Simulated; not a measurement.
## Electronic structure of TiAl3 in real space

The calculation's input:

```
crystal:
  lattice:
    - [3.8547878362, 0.0, 0.0]
    - [0.0, 3.8547878362, 0.0]
    - [0.0, 0.0, 3.8547878362]
  atoms:
    - { symbol: Ti, position: [0.0, 0.0, 0.0] }
    - { symbol: Al, position: [0.5, 0.5, 0.0] }
    - { symbol: Al, position: [0.5, 0.0, 0.5] }
    - { symbol: Al, position: [0.0, 0.5, 0.5] }
basis:
  ecutwfc: 420
kpoints:
  mp_grid: { grid: [10, 10, 10] }
hamiltonian:
  xc: pbe
scf:
  occupations: { method: gaussian, width: 0.1 }
output:
  forces: true
  stress: true
  eigenvalues: true
  write_density: true
  write_potential: true
  elf: true
  volumetric_format: npy
relax:
  adjacent_minimum: "off"
  f_tol: 0.008
  max_steps: 50
  cell: { stress_tol: 0.08, p_target: 12.0 }
```

Run with:

```sh
dft run input.yaml --threads 1 --pin off --max-ram 2560MiB --backend cpu --events-out ev --progress --plain --runs-dir out
```

Below, planes, directions and counts refer to the conventional cell (a = 3.86 Å, b = 3.86 Å, c = 3.86 Å, α = 90.00°, β = 90.00°, γ = 90.00°).

The fields are those of the relaxed geometry.

Space group Pm-3m; a cell that goes back to a database of computed crystals (as listed there, or changed since), not necessarily the ambient phase; computed pressure about 12 GPa in this cell; computed without spin polarisation.

Computed with DFT PBE, scalar-relativistic, plane waves, PAW.

Core electrons are frozen (PAW), and the valence fields are smoothed inside the atomic spheres.

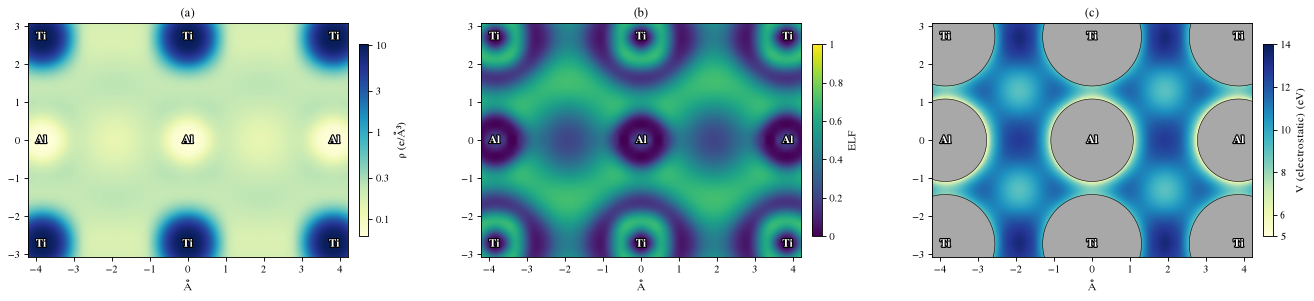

Figure 1. (a) valence electron density; (b) electron localisation function; (c) electrostatic potential energy of an electron on the (101) plane of the conventional cell. Grey discs cover the atomic cores in the potential map.

What does the map show?

Answer. The section cuts through Ti and Al sites.
Ti–Al (2.73 Å): the density is about 0.23 e/Å³ at the midpoint; the ELF is about 0.35 at the midpoint.
Between the atoms the lowest density in this plane is 0.13 e/Å³.
The features right at Ti lie inside the PAW spheres, where the map follows smoothed inner orbitals and isn't to be read closely.
Outside the cores the potential energy rises away from the atoms and is highest about 1.9 Å from the nearest atoms; its zero is arbitrary.

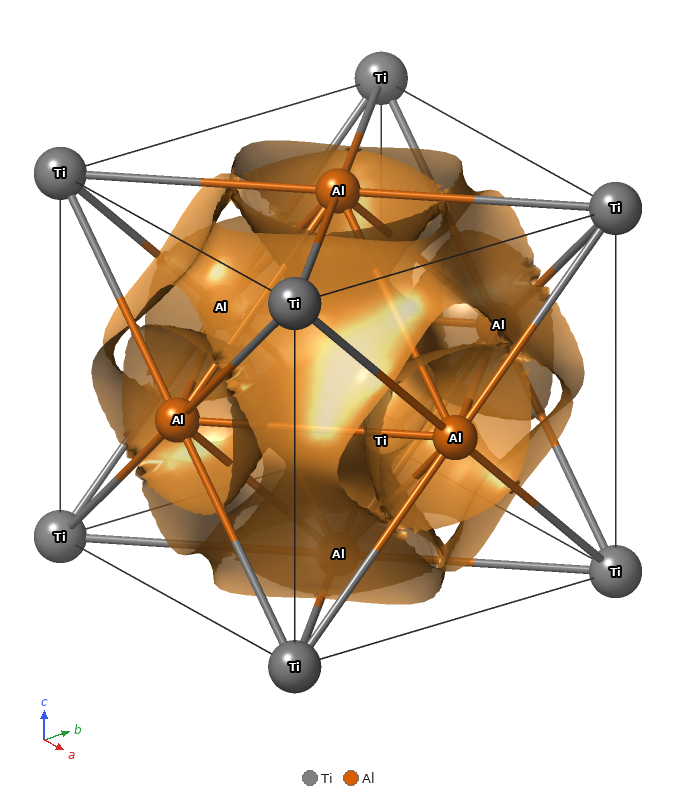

Figure 2. Isosurface of the electron localisation function at 0.55 (orange), seen at an oblique angle. Only the valence region is drawn (cores and ρ < 0.01 e/Å³ removed). Sticks mark near contacts.

What do the ELF domains correspond to?

Answer. The ELF exceeds this value in one network that runs through the whole crystal, counted in one cell of 4 atoms. Any copies at cell faces, edges or corners count once.


 Al–Al (2.73 Å): the ELF peaks at about 0.70 between the atoms.

Does the calculation make it a metal, or give it a gap?

Answer. It is metallic or semimetallic at this level of theory: no gap opens.

Time and hardware: the run behind this (4 atoms in its input) needed 13 s of wall time on one thread of Arm Neoverse V2, with a peak memory of 0.35 GiB. The host was shared, and the program was a development build.
